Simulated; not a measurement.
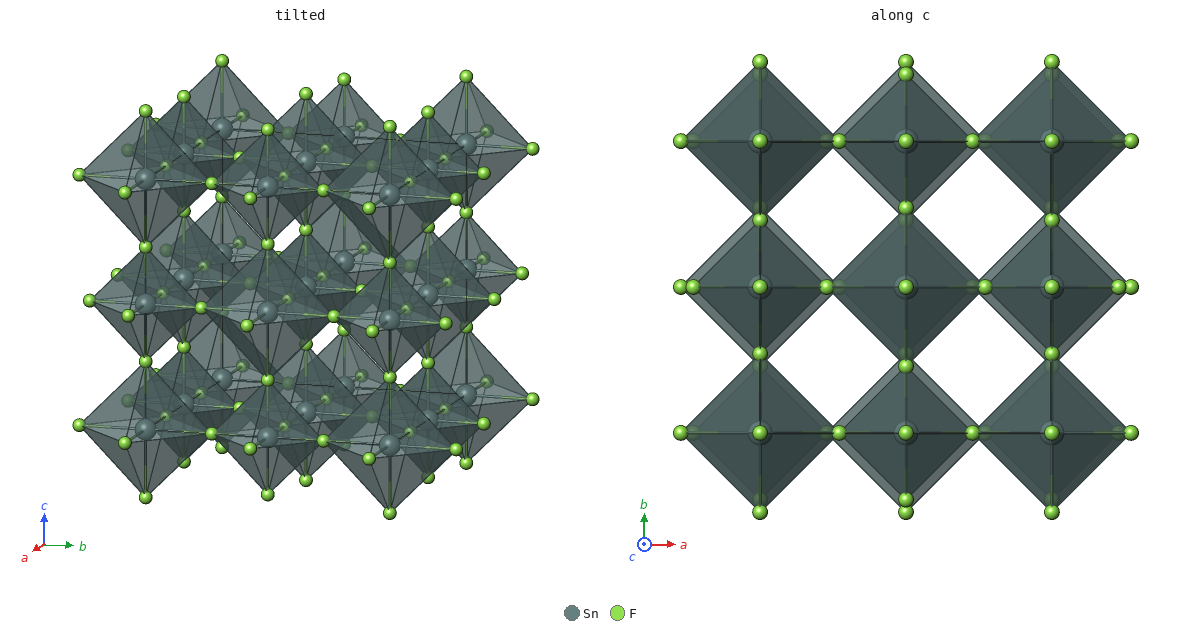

Polyhedral representation of a periodic structure, projected slightly off an axis and along the c axis. Atoms at the boundary of the conventional unit cell (the box) are drawn once for each face, edge or corner they touch. Some neighbours outside the box are added.

The composition is SnF$_{3}$.

**Describe the environment of the Sn atoms.**

Each Sn has six F in an octahedral arrangement.

**What is the coordination of F?**

Two Sn in a nearly linear arrangement.

**How do the bonded atoms link up through the crystal?**

The bonds build a three-dimensional framework.

**How are the polyhedra built and linked?**

The polyhedra are SnF6 octahedra; they share corners.

The cell started as a measured structure from the Crystallography Open Database. The geometry was optimised with DFT, PBE-D3(BJ), plane waves, PAW.
